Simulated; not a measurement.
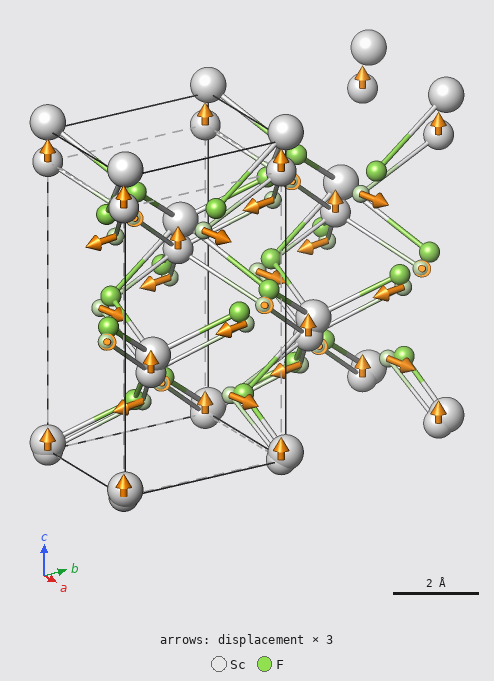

A symmetric starting cell of ScF₃, drawn pale, and a changed version of it, drawn solid. The orange arrows show how the atoms are displaced (without the part that the change of the cell carries along), magnified 3 times. Besides, the cell is strained by +10.9 % along c and +2.0 % across it (volume +15.3 %). A ball-and-stick model of the conventional cell (3 times the calculation's cell), repeated 1 × 2 × 1 with one cell outlined, seen slightly off an axis. Lengths and directions refer to the drawn axes.

Level of theory: DFT PBE, scalar-relativistic, plane waves, PAW. Settings: plane-wave cutoff 420 eV; k-point mesh 9 × 9 × 9; occupations gaussian; smearing width 0.02 eV; no spin polarisation.

**How are the atoms displaced, and what does the calculation give?**

Atoms are displaced by up to 0.28 Å (root mean square over those that move 0.26 Å) relative to the cell: Sc 0.19 Å along +c. No relaxation follows. The starting cell wasn't computed here and needn't be at equilibrium, so the pressure needn't be due to the change alone. Among the bonded contacts that change: F–Sc 2.544 → 2.311 to 2.705 Å. The space group (tolerance 0.01 Å) goes from R32 (No. 155) to R3 (No. 146). The pressure is −18.9 GPa (not all of it need come from the change, since the unchanged cell can be under pressure at this level too). The principal stresses (compression positive) are −8.5 GPa along c and −24.1 GPa across it. The largest forces, 2.9 eV/Å, act on 3 F atoms of the calculation's cell. The forces point along the displacements, not back (cosine 1.00).

Time and hardware: the PBE single point behind this (4 atoms in its input) took 38 s of wall time on one thread (processor not recorded). The command was `dft run input.yaml --threads 1 --pin off --max-ram 1331MiB --backend cpu --events-out ev --progress --plain --runs-dir out`. The program was a development build.
